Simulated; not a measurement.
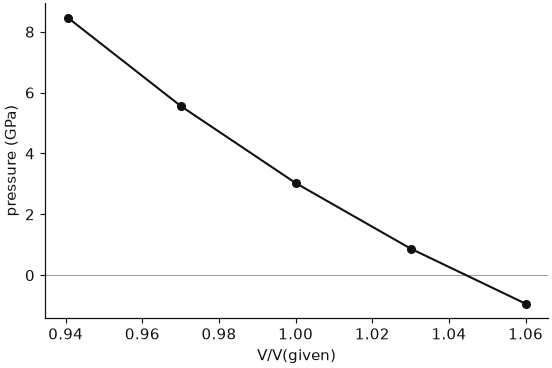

The picture above shows the pressure against V/V(given).

Computed with an electronic-structure code: periodic Kohn-Sham DFT of a crystal at fixed atoms, scaled to the stated factor times the given cell; pressure positive in compression, energy less spherical unpolarised free atoms. Level: PBE.

For which of these solids was it computed?
A. LuTe, Fm-3m (No. 225), 26.5 Å³/atom
B. Na, Fd-3m (No. 227), 54.3 Å³/atom
C. InRh, Pm-3m (No. 221), 16.3 Å³/atom

A, LuTe: pressure from −0.937 GPa to 8.468 GPa. The others give: InRh, pressure from −2.9 GPa to 19.4 GPa; Na, pressure from −0.150 GPa to 0.208 GPa.

For LuTe, limits of the calculation: no spin-orbit coupling on heavy atoms.

Time and hardware: 14 timed runs behind this (inputs of 2 atoms) took 3.1 to 25 s of wall time each (median 7.3 s), on one thread (processor not recorded). The program was a development build.
